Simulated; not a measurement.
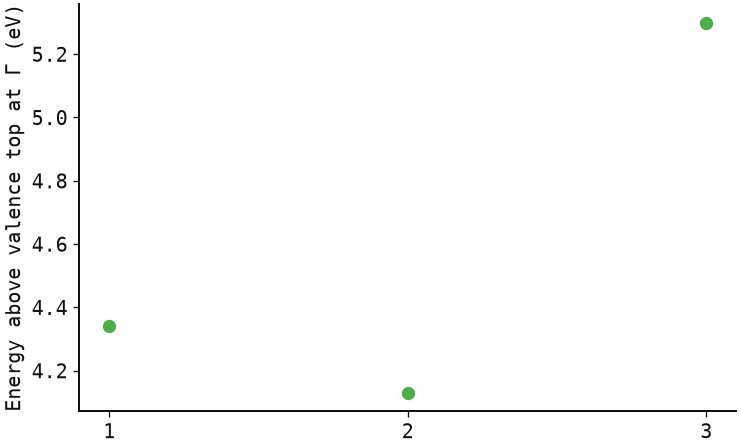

Lowest conduction level at Γ, counted from the valence-band top at Γ, by several methods on one cell of CsCl-type CsBr, space group Pm-3m (No. 221), 2 atoms in the cell; cubic a = 4.286 Å. All runs are without spin-orbit coupling and carry no moments.

**Which column is which method? They are r2SCAN, PBEsol and LDA.**

1 is PBEsol; 2 is LDA; 3 is r2SCAN.

| method | program | Γ (eV) |
| --- | --- | --- |
| LDA | LAPW | 4.13 |
| PBEsol | LAPW | 4.34 |
| r2SCAN | LAPW | 5.30 |

Settings. LDA: all-electron LAPW, 6×6×6 k mesh, Fermi-Dirac smearing of 0.02 eV. PBEsol: all-electron LAPW, 6×6×6 k mesh, Fermi-Dirac smearing of 0.02 eV. r2SCAN: all-electron LAPW, 6×6×6 k mesh, Fermi-Dirac smearing of 0.02 eV.

Spin-orbit coupling is left out, which matters for Cs and Br. LDA, GGA and most meta-GGA functionals understate gaps.

Time and hardware: 3 timed runs behind this (inputs of 2 atoms) took 6.4 to 9.7 s of wall time each, on one thread (processor not recorded). The program was a development build.
